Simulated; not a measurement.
## Run report: Al16P16H (charge −1), nudged elastic band (part 3 of 3)

The same run, continued: Al16P16H (defect cell, 33 atoms in the cell, total charge −1); DFT PBEsol, scalar-relativistic, plane waves, PAW, no spin polarisation; cutoff 420 eV, 2×2×2 k-mesh, Gaussian smearing of 0.02 eV. The structure derives from a Materials Project entry. It belongs to a series of runs on one base structure; here: climbing-image band for the jump of H by 3.18 A.

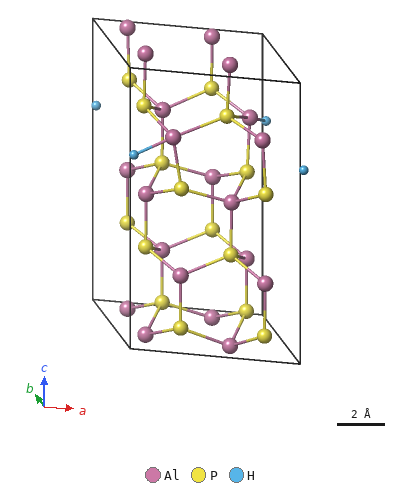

**Figure 1.** The structure as given in the input (ball-and-stick view of the cell of the calculation, seen slightly off an axis). An atom can appear more than once, as a periodic image.

Output, continued:
```
--- NEB band (5 images, 16 band iterations, 277 SCF iterations) ---
  forward barrier  = 1.209500 eV
  backward barrier = 1.209500 eV
  lagrangian_above_aufbau_ev (what the smearing adds, to first order; not taken off the barriers): saddle image -0.000000 eV, end points +0.000000 and +0.000000 eV
  climbing image's point = of an order that was not read
  energies are F+E_penalty+E_count in eV, relative to image 0
  image     s (Å)  Δ vs image 0  max|band force component| (eV/Å)
      0    0.0000      0.000000                                 —
      1    0.9753      0.562597                          2.031e-2
  *   2    1.9507      1.209500                          1.769e-2
      3    2.8353      0.500961                          2.666e-2
      4    3.7199     -0.000001                                 —
  climbing-image geometry (image 2):
  cell:  # Å, volume = 654.9962 Å³
    - [3.8616872883, 6.6886385864, 0.0]
    - [3.8616872884, -6.6886385864, 0.0]
    - [0.0, 0.0, -12.6792607023]
  atoms:
    - { symbol: Al, position: [0.17522465826350664, 0.33921086367276065, 0.5050999995710994] }
    - { symbol: Al, position: [0.16836013453143941, 0.3385704315147466, 0.9985262041643036] }
    - { symbol: Al, position: [0.14144856738911532, 0.8602196637524437, 0.5126355618069581] }
    - { symbol: Al, position: [0.165496145376529, 0.8365577911982945, 0.9969327331542571] }
    - { symbol: Al, position: [0.6778563487918831, 0.3213571505569369, 0.49498865057682345] }
    - { symbol: Al, position: [0.6675077997525006, 0.33443923010651244, 0.9993373499583438] }
    - { symbol: Al, position: [0.6648782343421041, 0.826277062034845, 0.5054802170278666] }
    - { symbol: Al, position: [0.663738082937288, 0.8335825497277402, 0.9984283961371399] }
    - { symbol: Al, position: [0.3291220837043275, 0.6734464550462073, 0.25562567118714014] }
    - { symbol: Al, position: [0.33239161281464613, 0.669794019878593, 0.743169665148892] }
    - { symbol: Al, position: [0.33074721915173544, 0.1682041511927838, 0.25053734305037434] }
    - { symbol: Al, position: [0.3362317403761426, 0.17104226964075966, 0.7460238473462301] }
    - { symbol: Al, position: [0.8338095760717464, 0.6710251138764773, 0.250670821719662] }
    - { symbol: Al, position: [0.8314334622603083, 0.666054793803393, 0.7456571809614758] }
    - { symbol: Al, position: [0.8352263226329565, 0.16659453968311633, 0.2501339124482451] }
    - { symbol: Al, position: [0.8353940748416067, 0.16655874542159582, 0.74734393556524] }
    - { symbol: P, position: [0.16750832342212213, 0.33741768543517153, 0.31463457369203146] }
    - { symbol: P, position: [0.16935915237171223, 0.3376530659262672, 0.8107781498701339] }
    - { symbol: P, position: [0.1614612142169427, 0.8406775437492064, 0.3196511571175731] }
    - { symbol: P, position: [0.16579136124748772, 0.8364208294826039, 0.8089551245728285] }
    - { symbol: P, position: [0.6676647530117423, 0.3338629210529185, 0.3080273558472553] }
    - { symbol: P, position: [0.6687211327332132, 0.3335947810340851, 0.8122726256202812] }
    - { symbol: P, position: [0.6650509762789688, 0.8344966041280895, 0.31487724489774266] }
    - { symbol: P, position: [0.6645877214672407, 0.8325552812554685, 0.8106427219967245] }
    - { symbol: P, position: [0.331166024068149, 0.6712376008827582, 0.06500873585806617] }
    - { symbol: P, position: [0.3229679617292727, 0.6806737597394419, 0.5577293929559666] }
    - { symbol: P, position: [0.3329306204918235, 0.1694260739590949, 0.0617488354414458] }
    - { symbol: P, position: [0.36135068726303843, 0.1882676809818905, 0.5607043747282447] }
    - { symbol: P, position: [0.8326917592176702, 0.6689277973846305, 0.06184602804545857] }
    - { symbol: P, position: [0.8139497313847291, 0.6381742029001023, 0.5604532438153104] }
    - { symbol: P, position: [0.834730964288843, 0.16716745959214774, 0.061713149821327556] }
    - { symbol: P, position: [0.8402606351943743, 0.16112762938611552, 0.5609738344953153] }
    - { symbol: H, position: [0.010841428574835893, -0.012718046597197562, 0.5675203818002466] }
```

The last band as extended XYZ (Å, eV, eV/Å):
```
33
Lattice="3.8617 6.6886 0.0000 3.8617 -6.6886 0.0000 0.0000 0.0000 -12.6793" Properties=species:S:1:pos:R:3:forces:R:3 image=0 energy=-20259.33573
Al    1.9148   -1.0937   -6.3647    0.0004  -0.0026   0.0006
Al    1.9196   -1.1400  -12.6841    0.0023   0.0007   0.0034
Al    3.8616   -4.4522   -6.3259    0.0008  -0.0035  -0.0046
Al    3.8616   -4.4402  -12.7504    0.0001   0.0014   0.0106
Al    3.8619    2.2684   -6.3332    0.0004  -0.0006  -0.0025
Al    3.8616    2.1644  -12.5152    0.0006   0.0070   0.0037
Al    5.8080   -1.0938   -6.3643   -0.0003  -0.0038  -0.0001
Al    5.8034   -1.1402  -12.6843   -0.0020   0.0008   0.0019
Al    3.8614   -2.2125   -3.1996   -0.0001  -0.0005   0.0005
Al    3.8609   -2.1729   -9.5393    0.0009   0.0009  -0.0004
Al    1.9342    1.1056   -3.1585   -0.0005   0.0018  -0.0010
Al    1.6213    0.9695   -9.4328   -0.0155   0.0076  -0.0039
Al    5.7892    1.1055   -3.1585    0.0004   0.0020  -0.0001
Al    6.1042    0.9673   -9.4324    0.0136   0.0086  -0.0044
Al    3.8616    4.4322   -3.1365    0.0003  -0.0003  -0.0068
Al    3.8617    4.2596   -9.5668   -0.0007   0.0113   0.0021
P     1.9109   -1.1223   -3.9751   -0.0008  -0.0003   0.0014
P     1.8848   -1.1996  -10.3315   -0.0021  -0.0017  -0.0014
P     3.8617   -4.4554   -3.9440    0.0000   0.0008   0.0041
P     3.8615   -4.3210  -10.4217    0.0009  -0.0061  -0.0055
P     3.8618    2.2195   -3.9550    0.0000   0.0008   0.0015
P     3.8625    1.9625  -10.1596    0.0001  -0.0021  -0.0058
P     5.8122   -1.1225   -3.9748    0.0007  -0.0003   0.0008
P     5.8376   -1.2012  -10.3320    0.0040   0.0015   0.0022
P     3.8614   -2.2088   -0.8473    0.0002   0.0025  -0.0043
P     3.8613   -2.2123   -7.1409    0.0008  -0.0011   0.0010
P     1.9421    1.0988   -0.7876    0.0009  -0.0022   0.0015
P     1.9406    1.1485   -7.0858   -0.0009  -0.0024  -0.0034
P     5.7812    1.0987   -0.7876   -0.0014  -0.0026   0.0009
P     5.7832    1.1480   -7.0860   -0.0026  -0.0004  -0.0014
P     3.8617    4.3863   -0.7630   -0.0004  -0.0007   0.0046
P     3.8614    4.4719   -7.1720    0.0004  -0.0008  -0.0033
H     0.0003    0.2294   -8.7987   -0.0005  -0.0154   0.0078
33
Lattice="3.8617 6.6886 0.0000 3.8617 -6.6886 0.0000 0.0000 0.0000 -12.6793" Properties=species:S:1:pos:R:3:forces:R:3 image=1 energy=-20258.77314
Al    1.9605   -1.1188   -6.3859   -0.0277  -0.0111   0.0442
Al    1.9483   -1.1372  -12.6704   -0.0105   0.0116   0.0164
Al    3.8483   -4.6384   -6.4458   -0.0119   0.1836   0.0900
Al    3.8662   -4.4809  -12.6706    0.0006   0.0015   0.0041
Al    3.8239    2.3360   -6.2522   -0.0349  -0.0546   0.0515
Al    3.8718    2.2187  -12.6118    0.0065  -0.0132   0.0935
Al    5.7603   -1.1009   -6.3858    0.0199  -0.0071   0.0449
Al    5.7821   -1.1359  -12.6766    0.0082   0.0096   0.0086
Al    3.8647   -2.2855   -3.2193   -0.0029   0.0180   0.0497
Al    3.8631   -2.2452   -9.4966   -0.0037   0.0044  -0.0608
Al    1.9245    1.0880   -3.1648    0.0069   0.0090   0.0400
Al    1.9238    1.0936   -9.4735   -0.0505  -0.0060   0.0159
Al    5.8016    1.0894   -3.1751   -0.0109   0.0072   0.0315
Al    5.9752    1.0056   -9.3743    0.2070  -0.0927   0.1047
Al    3.8628    4.4648   -3.1602   -0.0035  -0.0130   0.0387
Al    3.8661    4.4666   -9.4946    0.0017  -0.0228   0.0070
P     1.9413   -1.1372   -3.9884    0.0018  -0.0070   0.0308
P     1.9432   -1.1265  -10.3001   -0.0025  -0.0015   0.0133
P     3.8662   -4.5173   -4.0247   -0.0023   0.0420   0.0414
P     3.8930   -4.4530  -10.3081    0.0271   0.0473  -0.0391
P     3.8571    2.2294   -3.8921   -0.0067   0.0012   0.0276
P     3.9379    2.1818  -10.2391    0.0765  -0.0619   0.0809
P     5.7863   -1.1378   -3.9885   -0.0062  -0.0083   0.0394
P     5.7860   -1.1525  -10.3102    0.0006  -0.0301  -0.0001
P     3.8645   -2.2636   -0.8349   -0.0010   0.0221   0.0224
P     3.8641   -2.3334   -7.1226   -0.0104   0.0717  -0.0089
P     1.9440    1.0972   -0.7834    0.0073  -0.0017   0.0151
P     2.0193    1.1230   -7.1113   -0.1017  -0.0414   0.0208
P     5.7915    1.0977   -0.7932   -0.0045  -0.0025   0.0073
P     5.6496    1.1506   -7.0614    0.0402  -0.0330   0.0776
P     3.8661    4.4491   -0.7809    0.0008  -0.0071   0.0234
P     3.8530    4.5158   -7.1252   -0.0155  -0.0309   0.0208
H    -0.1134    0.1730   -8.0951   -0.0979   0.0165  -0.9528
33
Lattice="3.8617 6.6886 0.0000 3.8617 -6.6886 0.0000 0.0000 0.0000 -12.6793" Properties=species:S:1:pos:R:3:forces:R:3 image=2 energy=-20258.12623
Al    1.9866   -1.0968   -6.4043   -0.0119   0.0121  -0.0076
Al    1.9576   -1.1385  -12.6606   -0.0010   0.0071  -0.0003
Al    3.8681   -4.8076   -6.4998   -0.0017   0.0056  -0.0023
Al    3.8696   -4.4885  -12.6404   -0.0005  -0.0077   0.0008
Al    3.8586    2.3845   -6.2761    0.0033  -0.0027   0.0066
Al    3.8692    2.2278  -12.6709    0.0004  -0.0063  -0.0016
Al    5.7584   -1.0795   -6.4091    0.0137   0.0130  -0.0067
Al    5.7822   -1.1360  -12.6593    0.0014   0.0071   0.0000
Al    3.8716   -2.3031   -3.2411    0.0003  -0.0054  -0.0042
Al    3.8701   -2.2568   -9.4228    0.0006  -0.0054   0.0017
Al    1.9268    1.0872   -3.1766    0.0007   0.0042   0.0007
Al    1.9589    1.1049   -9.4590   -0.0022   0.0038   0.0009
Al    5.8112    1.0888   -3.1783   -0.0010   0.0047   0.0014
Al    5.7828    1.1062   -9.4544   -0.0045   0.0066  -0.0036
Al    3.8687    4.4722   -3.1715   -0.0007  -0.0047  -0.0013
Al    3.8692    4.4736   -9.4758   -0.0001  -0.0054   0.0019
P     1.9499   -1.1365   -3.9893    0.0006  -0.0018   0.0054
P     1.9579   -1.1257  -10.2801    0.0020  -0.0045   0.0038
P     3.8699   -4.5430   -4.0529   -0.0007   0.0051  -0.0050
P     3.8702   -4.4856  -10.2570    0.0003   0.0055  -0.0044
P     3.8676    2.2327   -3.9056    0.0008   0.0018  -0.0028
P     3.8706    2.2415  -10.2990    0.0021   0.0032  -0.0021
P     5.7908   -1.1334   -3.9924   -0.0005  -0.0028   0.0035
P     5.7815   -1.1235  -10.2783   -0.0014  -0.0044   0.0025
P     3.8710   -2.2746   -0.8243   -0.0011   0.0041   0.0053
P     3.8758   -2.3926   -7.0716   -0.0022  -0.0021   0.0054
P     1.9399    1.0936   -0.7829    0.0007  -0.0026  -0.0038
P     2.1225    1.1577   -7.1093   -0.0068  -0.0074  -0.0036
P     5.7988    1.0954   -0.7842   -0.0007  -0.0028  -0.0039
P     5.6076    1.1757   -7.1061   -0.0003  -0.0173  -0.0052
P     3.8690    4.4651   -0.7825    0.0008   0.0020   0.0030
P     3.8670    4.5425   -7.1127    0.0031  -0.0130   0.0044
H    -0.0072    0.1576   -7.1957    0.0064   0.0102   0.0113
33
Lattice="3.8617 6.6886 0.0000 3.8617 -6.6886 0.0000 0.0000 0.0000 -12.6793" Properties=species:S:1:pos:R:3:forces:R:3 image=3 energy=-20258.83477
Al    1.9654   -1.0908   -6.3890   -0.0570   0.0265   0.0035
Al    1.9617   -1.1362  -12.6530    0.0054   0.0007  -0.0235
Al    3.8590   -4.8183   -6.3786   -0.0286  -0.0236   0.1183
Al    3.8737   -4.4773  -12.6410   -0.0028   0.0117  -0.0316
Al    3.8492    2.3406   -6.3144   -0.0213  -0.0651  -0.0737
Al    3.8701    2.2315  -12.6937   -0.0006  -0.0022  -0.0563
Al    5.8530   -1.0264   -6.3798    0.0929   0.0614  -0.0007
Al    5.7864   -1.1343  -12.6523   -0.0037   0.0037  -0.0201
Al    3.8737   -2.2711   -3.2238    0.0021   0.0316  -0.0058
Al    3.8760   -2.2555   -9.3752    0.0071  -0.0064   0.0225
Al    1.9285    1.0923   -3.1709   -0.0068   0.0082  -0.0229
Al    1.9739    1.1130   -9.5023    0.0155   0.0150  -0.0807
Al    5.8145    1.0949   -3.1671    0.0042   0.0059  -0.0184
Al    5.7674    1.1195   -9.5096   -0.0187   0.0135  -0.0951
Al    3.8724    4.4807   -3.1727   -0.0021   0.0073  -0.0326
Al    3.8742    4.4547   -9.5029   -0.0017  -0.0298  -0.0607
P     1.9472   -1.1241   -3.9860   -0.0057   0.0064  -0.0213
P     1.9673   -1.1317  -10.2767    0.0050  -0.0131  -0.0168
P     3.8707   -4.5089   -3.9967   -0.0017   0.0441   0.0351
P     3.8735   -4.4728  -10.2657    0.0003   0.0151  -0.0454
P     3.8703    2.2357   -3.9261   -0.0055   0.0071  -0.0587
P     3.8683    2.2450  -10.3480   -0.0082   0.0064  -0.0929
P     5.8000   -1.1189   -3.9827    0.0078   0.0093  -0.0124
P     5.7819   -1.1283  -10.2761   -0.0008  -0.0123  -0.0232
P     3.8748   -2.2624   -0.8163   -0.0001   0.0161  -0.0158
P     3.9085   -2.3643   -7.0224    0.0339   0.0327   0.0332
P     1.9401    1.0948   -0.7824   -0.0046  -0.0059  -0.0309
P     2.0806    1.1394   -7.1714   -0.0378  -0.0180  -0.1185
P     5.8036    1.0980   -0.7788    0.0010  -0.0017  -0.0304
P     5.6265    1.1810   -7.1871    0.0423  -0.0094  -0.1253
P     3.8734    4.4705   -0.7860    0.0020   0.0070  -0.0261
P     3.8826    4.4937   -7.1576    0.0188  -0.0638  -0.0825
H    -0.0361    0.0903   -6.3453   -0.0305  -0.0783   1.0096
33
Lattice="3.8617 6.6886 0.0000 3.8617 -6.6886 0.0000 0.0000 0.0000 -12.6793" Properties=species:S:1:pos:R:3:forces:R:3 image=4 energy=-20259.33573
Al    2.1036   -1.2145   -6.3970   -0.0102   0.0051   0.0021
Al    1.9541   -1.1282  -12.6459    0.0004   0.0001  -0.0068
Al    3.8327   -4.7998   -6.2630   -0.0143  -0.0096  -0.0039
Al    3.8713   -4.4608  -12.6680   -0.0018   0.0004  -0.0010
Al    3.8122    2.2572   -6.3695   -0.0003   0.0013  -0.0004
Al    3.8468    2.2378  -12.7090    0.0004  -0.0003   0.0005
Al    6.0761   -0.9186   -6.2625   -0.0006   0.0161  -0.0044
Al    5.7989   -1.1223  -12.6680   -0.0015   0.0013  -0.0001
Al    3.8282   -2.2099   -3.1634    0.0007   0.0001  -0.0025
Al    3.9180   -2.2622   -9.3454   -0.0057   0.0040   0.0037
Al    1.9045    1.1114   -3.1949    0.0025  -0.0010   0.0006
Al    1.9471    1.0924   -9.5143    0.0005   0.0024   0.0034
Al    5.7865    1.1182   -3.1560    0.0034  -0.0011  -0.0046
Al    5.7761    1.1242   -9.5806   -0.0012   0.0008   0.0106
Al    3.8513    4.4829   -3.1945    0.0032  -0.0022  -0.0001
Al    3.8892    4.4558   -9.5145   -0.0017  -0.0013   0.0019
P     1.9196   -1.1087   -4.0022    0.0009  -0.0001  -0.0033
P     1.9938   -1.1512  -10.2724    0.0004  -0.0008   0.0046
P     3.8373   -4.4338   -3.9160    0.0016  -0.0019  -0.0034
P     3.8812   -4.4574  -10.2971    0.0024  -0.0003   0.0015
P     3.8465    2.2378   -3.9711    0.0013   0.0002   0.0010
P     3.8436    2.2397  -10.3567   -0.0020   0.0015  -0.0043
P     5.7591   -1.1063   -3.9162   -0.0010  -0.0024  -0.0014
P     5.8008   -1.1326  -10.2970    0.0015  -0.0025   0.0009
P     3.8704   -2.2345   -0.7852   -0.0007   0.0004   0.0015
P     4.0933   -2.3624   -6.9898    0.0019  -0.0010  -0.0058
P     1.9274    1.0937   -0.8053   -0.0002  -0.0009   0.0014
P     1.9813    1.0325   -7.1617    0.0004  -0.0027  -0.0014
P     5.7893    1.1166   -0.7741   -0.0007   0.0004   0.0041
P     5.6729    1.1837   -7.2519    0.0057  -0.0023  -0.0055
P     3.8782    4.4723   -0.8050    0.0006   0.0005   0.0008
P     3.9591    4.4550   -7.1622    0.0007   0.0042   0.0022
H    -0.1985    0.1150   -5.6289    0.0131  -0.0082   0.0078
```

Summary:

```csv
quantity,value
outcome,converged
"barrier, forward",1.210 eV
"barrier, backward",1.210 eV
electrons treated,130
wall time,2.2 min (CPU time 6.6 min)
peak memory,3 GiB
```

The cell is charged and computed with a neutralising background, so its energy and pressure depend on the cell and aren't those of a real crystal. The order of the saddle point was not checked.
